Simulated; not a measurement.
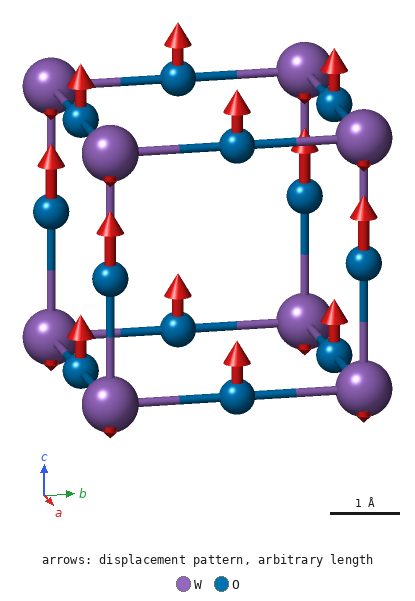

Normal modes of solid WO3, at the zone centre. The optical levels lie at 298i (×3), 234 (×3), 553 (×3) cm⁻¹. One mode is drawn. The red arrows are the displacements of the atoms (eigenvector over the root of the mass), of arbitrary overall length and sign. A ball-and-stick model of the cell of the calculation, seen slightly off an axis.

Theory: DFT PBE, scalar-relativistic, plane waves, PAW. Set-up: plane-wave cutoff 420 eV; k-point mesh 8 × 8 × 8; occupations gaussian; smearing width 0.05 eV; no spin polarisation.

Frequencies are those without the non-analytic (LO–TO) term.

Which of these frequencies is the drawn mode's?

The level at 298i cm⁻¹. This is the T₁u mode (triply degenerate; one member of the set is drawn), the lowest optical level, infrared-active by symmetry. All motion is along c; it stretches short O–W bonds (1.91 Å); the kinetic energy is shared as O 80 %, W 20 %. The frequency is imaginary, so the structure is unstable against this distortion. Freezing in the drawn pattern lowers the space group from Pm-3m to P4mm (No. 99).

Time and hardware: the PBE phonon run behind this took 44 s of wall time on 2 threads of Arm Neoverse V1, with a peak memory of 0.47 GiB. Command: `dft run input.yaml --threads 2 --pin off --max-ram 5120MiB --backend cpu --events-out ev --progress --plain --runs-dir out`. The host was shared, and the program was a development build.
